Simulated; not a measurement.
The input:

```yaml
crystal:
  lattice:
    - [1.965109438, 1.134556463, 6.4172648725]
    - [-1.965109438, 1.134556463, 6.4172648725]
    - [0.0, -2.269112926, 6.4172648725]
  atoms:
    - { symbol: As, position: [0.87506653, 0.87506653, 0.87506653] }
    - { symbol: Ga, position: [0.49750896, 0.49750896, 0.49750896] }
    - { symbol: Ga, position: [0.0024443, 0.0024443, 0.0024443] }
    - { symbol: P, position: [0.37498022, 0.37498022, 0.37498022] }
hamiltonian:
  xc: r2scan
  pseudopotentials: { kind: paw }
kpoints:
  mp_grid: { grid: [8, 8, 8] }
  band_path:
    path:
      - [[0.0, 0.0, 0.0], [0.5, 0.0, 0.0], [0.5, 0.1875049068, -0.1875049068]]
      - [[0.8124950932, 0.5, 0.1875049068], [0.5, 0.5, 0.5], [0.0, 0.0, 0.0], [0.3437524534, 0.0, -0.3437524534]]
      - [[0.6562475466, 0.3437524534, 0.0], [0.5, 0.5, 0.0], [0.6562475466, 0.6562475466, 0.1875049068], [0.5, 0.5, 0.5]]
      - [[0.5, 0.0, 0.0], [0.8124950932, 0.3437524534, 0.3437524534]]
    npoints: 14
scf:
  occupations: { method: fermi_dirac, width: 0.05 }
  n_extra_bands: 10
output:
  forces: true
  stress: true
  eigenvalues: true
  fatbands: false
```

System: Ga$_{2}$AsP, space group R3m, 4 atoms in the primitive cell.

Method: r2SCAN, built-in PAW, no spin polarisation, no spin-orbit coupling, 8×8×8 k mesh, 500 eV cutoff.

What does the calculation give for the electronic structure? The path is Γ–L–B1|B–Z–Γ–X|Q–F–P1–Z|L–P.

A semiconductor. The gap along this path is 1.46 eV and direct: both edges lie at Γ. At F the lowest conduction band lies only 0.08 eV higher. Two bands meet at the valence-band top at Γ: it is doubly degenerate (spin aside). The next level lies only 0.10 eV lower. The top valence band spans 2.4 eV and the lowest conduction band 2.4 eV. The direct gaps are 2.31 eV at Z, 3.16 eV at P1 and 2.77 eV at F.

Spin-orbit coupling is left out, which matters for As. The PAW data sets were made with another functional. LDA, GGA and most meta-GGA functionals understate gaps. The cell comes from a database of computed structures, and whether it is the stable form of this composition wasn't checked. In reduced coordinates of the cell that was run, L is (0.5, 0, 0), B1 is (0.5, 0.188, −0.188), B is (0.812, 0.5, 0.188), Z is (0.5, 0.5, 0.5), X is (0.344, 0, −0.344), Q is (0.656, 0.344, 0), F is (0.5, 0.5, 0), P1 is (0.656, 0.656, 0.188) and P is (0.812, 0.344, 0.344).

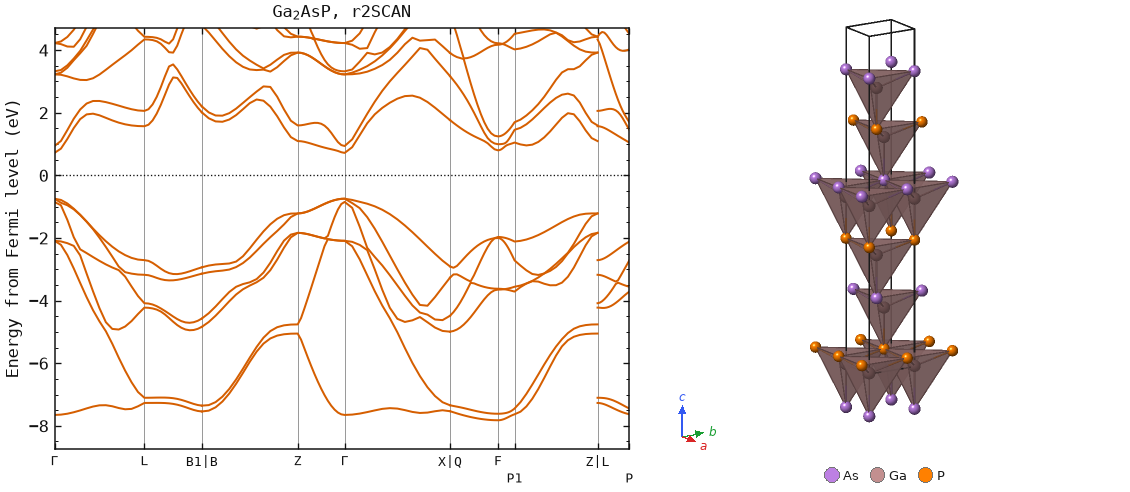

Band structure, beside the structure. Energies are counted from the Fermi level.

Cost: a run of the r2SCAN band structure behind this (4 atoms in its input) took 37 s (wall time) on one thread of Intel Xeon at 2.3 GHz, with a peak memory of 0.64 GiB. Command: `dft run input.yaml --threads 1 --pin off --max-ram 3584MiB --backend cpu --events-out ev --progress --plain --runs-dir out`. The host was shared, and the program was a development build.
